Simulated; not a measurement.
System: Si (space group Fd-3m).

How it was computed, with an electronic-structure code: plane-wave DFT, no spin polarisation; energies at scaled volumes of the given cell, shape and fractions fixed, counted from the fit's minimum, third-order Birch-Murnaghan fit. All runs: no spin polarisation.

k mesh 8×8×8; occupations Fermi–Dirac; smearing width 0.05 eV.

Settings that differ: rPW86-PBE + rVV10: density cutoff 2100 eV, wave cutoff 420 eV, potentials built-in PAW; revPBE + D4: density cutoff 1680 eV, wave cutoff 420 eV, potentials built-in PAW; PBE: density cutoff 1960 eV, wave cutoff 490 eV, potentials PseudoDojo standard; PBE + D4: density cutoff 1680 eV, wave cutoff 420 eV, potentials built-in PAW.

What does the calculation give for the pressure against volume, with one curve for each functional? The cases: rPW86-PBE + rVV10; revPBE + D4; PBE; PBE + D4.

The fitted equilibrium volumes, smallest first, are revPBE + D4 19.625, PBE + D4 19.895, PBE 20.449, rPW86-PBE + rVV10 20.627 Å³/atom. The fitted bulk moduli, smallest first, are rPW86-PBE + rVV10 87.2, PBE 88.4, PBE + D4 94.1, revPBE + D4 97.1 GPa. For rPW86-PBE + rVV10, the pressure falls from 8.83 GPa at volume 18.95 Å³/atom to −2.87 GPa at 21.37 Å³/atom, and changes sign near 20.63 Å³/atom. For revPBE + D4, the pressure falls from 3.66 GPa at volume 18.95 Å³/atom to −6.61 GPa at 21.37 Å³/atom, and changes sign near 19.63 Å³/atom. For PBE, the pressure falls from 7.87 GPa at volume 18.95 Å³/atom to −3.56 GPa at 21.37 Å³/atom, and changes sign near 20.45 Å³/atom.

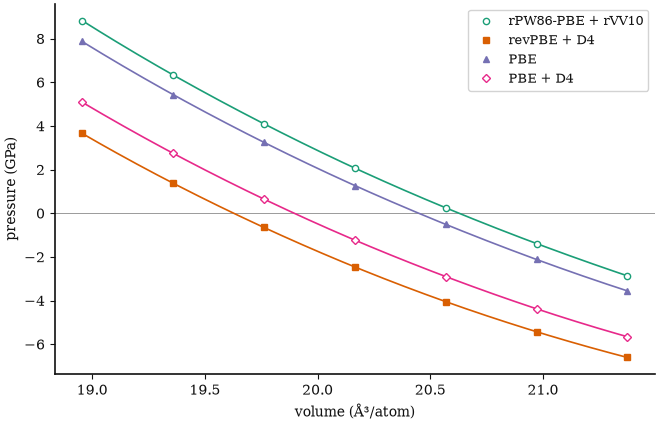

Limits of the calculation: the functional was run on potentials made for another functional (rPW86-PBE + rVV10, revPBE + D4).

Timing: 32 timed runs behind this (inputs of 2 atoms) took 0.69 to 13 s of wall time each (median 1.6 s), on 2 threads of Intel Xeon at 2.7 GHz. Among them: PBE single point (7 runs), 0.69 to 1.1 s each; revPBE+D4 single point (7 runs), 0.94 to 1.6 s each; PBE+D4 single point (7 runs), 1.4 to 1.9 s each; PBE equation of state, 6.1 s; revPBE+D4 equation of state, 8.6 s; PBE+D4 equation of state, 12 s. This isn't a like-for-like benchmark. The hosts were shared, and the program was a development build.
